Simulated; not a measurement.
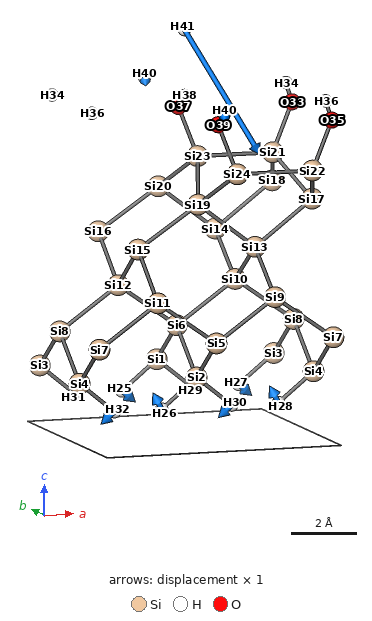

This is a constrained relaxation of a slab of composition Si24H13O4 (cut from the Fd-3m phase). The starting structure is drawn; blue arrows show the displacements, at their true length.

A ball-and-stick model of the cell of the calculation, outlined in the plane, without the vacuum (origin shifted), seen slightly off an axis.

Case: 1 H a cell, anchor, over a top H site. The slab is the (1 0 0) face of Si with H on it. 12 atoms are held fixed.

Computed with DFT PBE+D3(BJ), scalar-relativistic, plane waves, PAW.

Input
```yaml
crystal:
  lattice:
    - [7.6671877233, 0.0, 0.0]
    - [0.0, 7.6671877233, 0.0]
    - [0.0, 0.0, 27.6279408436]
  atoms:
    - { symbol: Si, position: [0.5, 0.25, 0.3196540936] }
    - { symbol: Si, position: [0.5, 0.75, 0.3196540936] }
    - { symbol: Si, position: [0.0, 0.25, 0.3196540936] }
    - { symbol: Si, position: [0.0, 0.75, 0.3196540936] }
    - { symbol: Si, position: [0.5, 0.5, 0.3687124044] }
    - { symbol: Si, position: [0.5, 0.0, 0.3687124044] }
    - { symbol: Si, position: [0.0, 0.5, 0.3687124044] }
    - { symbol: Si, position: [0.0, 0.0, 0.3687124044] }
    - { symbol: Si, position: [0.75, 0.5, 0.4177707151] }
    - { symbol: Si, position: [0.75, 0.0, 0.4177707151] }
    - { symbol: Si, position: [0.25, 0.5, 0.4177707151] }
    - { symbol: Si, position: [0.25, 0.0, 0.4177707151] }
    - { symbol: Si, position: [0.75, 0.75, 0.4646982428] }
    - { symbol: Si, position: [0.75, 0.25, 0.4646982428] }
    - { symbol: Si, position: [0.25, 0.75, 0.4686255916] }
    - { symbol: Si, position: [0.25, 0.25, 0.4686255916] }
    - { symbol: Si, position: [-0.0069974241, 0.7481374534, 0.5160839684] }
    - { symbol: Si, position: [-0.0069974241, 0.2481374534, 0.5160839684] }
    - { symbol: Si, position: [0.5069974241, 0.7518625466, 0.5160839684] }
    - { symbol: Si, position: [0.5069974241, 0.2518625466, 0.5160839684] }
    - { symbol: Si, position: [0.909597224, -0.0026062854, 0.5596046663] }
    - { symbol: Si, position: [0.909597224, 0.4973937146, 0.5596046663] }
    - { symbol: Si, position: [0.590402776, 0.0026062854, 0.5596046663] }
    - { symbol: Si, position: [0.590402776, 0.5026062854, 0.5596046663] }
    - { symbol: H, position: [0.3511776095, 0.2500247289, 0.2857341744] }
    - { symbol: H, position: [0.3511776095, 0.7500247289, 0.2857341744] }
    - { symbol: H, position: [0.8499495317, 0.2499743055, 0.2861951238] }
    - { symbol: H, position: [0.8499495317, 0.7499743055, 0.2861951238] }
    - { symbol: H, position: [0.6500504683, 0.2500256945, 0.2861951238] }
    - { symbol: H, position: [0.6500504683, 0.7500256945, 0.2861951238] }
    - { symbol: H, position: [0.1488223905, 0.2499752711, 0.2857341744] }
    - { symbol: H, position: [0.1488223905, 0.7499752711, 0.2857341744] }
    - { symbol: O, position: [0.9869499762, -0.0175097761, 0.6165058571] }
    - { symbol: H, position: [-0.0018694371, 0.0923752983, 0.6336847735] }
    - { symbol: O, position: [0.9869499762, 0.4824902239, 0.6165058571] }
    - { symbol: H, position: [-0.0018694371, 0.5923752983, 0.6336847735] }
    - { symbol: O, position: [0.5130500238, 0.0175097761, 0.6165058571] }
    - { symbol: H, position: [0.5018694371, 0.9076247017, 0.6336847735] }
    - { symbol: O, position: [0.5130500238, 0.5175097761, 0.6165058571] }
    - { symbol: H, position: [0.5018694371, 0.4076247017, 0.6336847735] }
    - { symbol: H, position: [0.5018694371, 0.9076247017, 0.7086089241], spin: 1.0 }
basis:
  ecutwfc: 420
kpoints:
  mp_grid: { grid: [2, 2, 1] }
hamiltonian:
  xc: pbe
  dispersion: d3bj
scf:
  occupations: { method: gaussian, width: 0.05 }
output:
  forces: true
  eigenvalues: true
  populations: true
magnetization:
  spin_polarized: true
relax:
  adjacent_minimum: "off"
  f_tol: 0.04
  max_steps: 100
  constraints: [{ sites: [0, 1, 2, 3, 4, 5, 6, 7, 8, 9, 10, 11] }]
efield:
  axis: 3
  dipole_correction: true
  ramp_width: 0.04
```

Run as
```bash
dft run input.yaml --threads 4 --pin off --max-ram 10240MiB --backend cpu --events-out ev --progress --plain --runs-dir out
```

Question: Which element moves most?

Answer: Hydrogen: up to 4.60 Å, against 0.24 Å for oxygen.

Question: What happened in the run?

Answer: The largest move is that of H41, 4.60 Å at 35° to the normal (−c side). Largest moves by element: H 4.60 Å, O 0.24 Å, Si 0.09 Å. The lattice vectors keep their values. Near-neighbour distances that change, for instance: Si22–H41 6.051 → 1.834 Å, Si24–H41 5.201 → 1.759 Å, Si22–Si24 2.448 → 2.530 Å, Si17–Si22 2.356 → 2.319 Å. New near contacts form: Si24–H41 (5.20 → 1.76 Å). Bond angles that change, for instance: Si5–Si2–H26 111.5° → 98.4°, Si5–Si1–H29 111.2° → 98.2°, Si7–Si3–H31 111.5° → 98.7°. After 45 accepted moves (47 points after the start) the energy has fallen by 1.287 eV per cell of the calculation. The largest force component left free by the constraints goes from 0.092 to 0.04 eV/Å. The line search rejected the trial step at point 45 of the run, counted from 0. 1 step only repeated the SCF at the same geometry. The forces were under the threshold at step 8 (counted from 0), but the run went on from there. The program noted that the starting moments weren't kept. The run took 17 min on 4 threads of Intel(R) Xeon(R) 6975P-C (Granite Rapids) (shared host), peak memory 4.4 GiB.

Limits of the set-up: the k-point mesh may be coarse for a cell with partly filled bands; the periodic images lie only 7.7 Å apart, so the values are limited by the cell's size.
